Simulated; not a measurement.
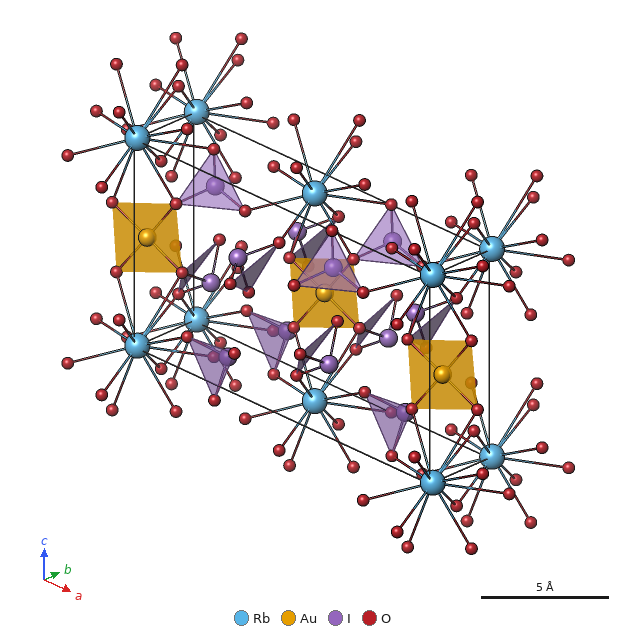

An orthographic polyhedral view of the structure, slightly off an axis. The frame is the conventional unit cell; atoms at its boundary are shown with their periodic copies. Some neighbours outside the box are added.

RbAuI$_{4}$O$_{12}$, space group C2 (No. 5), a = 13.637 Å, b = 5.544 Å, c = 8.400 Å, α = 90.00°, β = 108.79°, γ = 90.00°. It derives from a structure listed in the Materials Project. Earlier steps of the study may have refined or changed the cell and positions. The program was used for an electronic-structure calculation on it.

This one geometry was computed with an electronic-structure code (DFT, plane waves, PAW) at five levels of theory: PBE, r2SCAN, PBE0, PBE with spin-orbit coupling and HSE06. It was relaxed beforehand with r2SCAN.

### Which level gives the highest pressure at this volume, and what does that say about its equilibrium volume?

Highest: PBE (4.5 GPa) and PBE with spin-orbit coupling (4.6 GPa), which points to the largest equilibrium volume. Lowest, with the smallest volume: PBE0 (-1.7 GPa) and HSE06 (-1.6 GPa). Levels within 0.5 GPa of each other can't be told apart.

### How does the band gap change with the level of theory?

PBE: a gap of 2.30 eV, indirect; PBE with spin-orbit coupling: a gap of 2.32 eV, indirect; r2SCAN: a gap of 2.64 eV, indirect; HSE06: a gap of 3.73 eV, indirect; PBE0: a gap of 4.48 eV, indirect.

### Collect the results in a table.

| level | cutoff (eV) | k-mesh of the run's cell | gap (eV) | pressure (GPa) |
| --- | --- | --- | --- | --- |
| PBE | 420 | 6×6×4 | 2.30 | 4.5 |
| r2SCAN | 500 | 6×6×4 | 2.64 | 0.0 |
| PBE0 | 420 | 4×4×2 | 4.48 | -1.7 |
| PBE with spin-orbit coupling | 420 | 6×6×4 | 2.32 | 4.6 |
| HSE06 | 420 | 4×4×2 | 3.73 | -1.6 |

Gaps are taken on the k-mesh, the band path or extra points of each run.

Run times: 5 timed runs behind this (inputs of 18 atoms) took 15 s to 2.2 min of wall time each (median 27 s), on one NVIDIA H100 GPU, with 4 threads of AMD EPYC 7R13 (Zen 3). For example: PBE band structure, 15 s; r2SCAN single point, 17 s; PBE0 single point, 1.8 min; HSE06 single point, 2.2 min. The times give a sense of scale, and aren't a controlled comparison. The hosts were shared, so the times are rough. The program was a development build.
